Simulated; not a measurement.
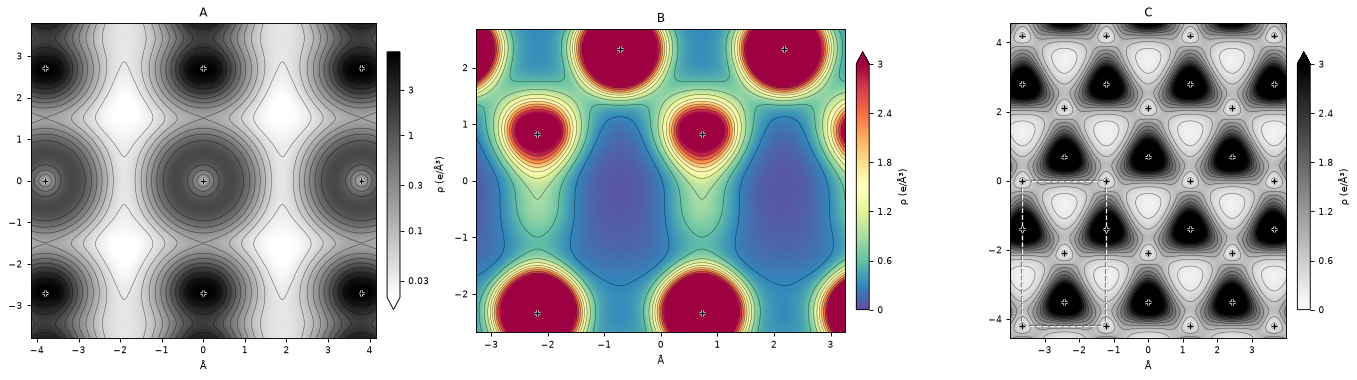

The valence pseudo-density of 3 systems, each on a plane through atoms (crosses mark nuclei in the plane).

Theory: DFT, HSE06, plane waves, PAW.

System 1: BN, the (010) plane of the conventional cell. Space group Fmm2; a cell that goes back to a database of computed crystals (as listed there, or changed since), not necessarily the ambient phase; started from the database structure prototype, which need not be the ambient phase; changed on purpose from its base cell (hydrostatic strain -2.9%); computed pressure about 26 GPa in this cell.

System 2: BaO₂, the (010) plane of the conventional cell. Space group I4/mmm; a cell that goes back to a database of computed crystals (as listed there, or changed since), not necessarily the ambient phase; started from the database structure prototype, which need not be the ambient phase.

```
Ba O
1.0
     3.80395    0.00000    0.00000
     0.00000    3.80395    0.00000
     0.00000    0.00000    6.86258
Ba O
2 4
Direct
  0.00000 0.00000 0.00000
  0.50000 0.50000 0.50000
  0.00000 0.00000 0.39371
  0.50000 0.50000 0.89371
  0.00000 0.00000 0.60629
  0.50000 0.50000 0.10629
```

System 3: WN₂, the (011) plane of the conventional cell. Space group P-6m2; a cell that goes back to a database of computed crystals (as listed there, or changed since), not necessarily the ambient phase; started from the database structure prototype, which need not be the ambient phase; changed on purpose from its base cell (uniaxial z strain +0.9%); computed pressure about −10 GPa in this cell.

Match each panel to its system.

Answer. Panel A is system 2, BaO₂: the plane holds Ba and O. Ba–O (2.70 Å): ρ is about 0.22 e/Å³ halfway, with its minimum of 0.17 e/Å³ about 1.5 Å from Ba. Panel B is system 3, WN₂: the plane holds W and N. W–N (2.09 Å): ρ at the midpoint is about 0.79 e/Å³. Panel C is system 1, BN: the plane holds B and N. B–N (1.40 Å): the density is about 2 e/Å³ at the midpoint.

Wall times: HSE06 single point (2 runs, 2 to 3 atoms), 45 to 60 s each on 4 threads; HSE06 relaxation (3 atoms), 6.3 min on 2 threads. They ran on Arm Neoverse N1. Launch command of the longest: `dft run input.yaml --threads 2 --pin off --max-ram 2211MiB --backend cpu --events-out ev --progress --plain --runs-dir out`. This isn't a like-for-like benchmark. The hosts were shared, so the times are rough. The program was a development build.
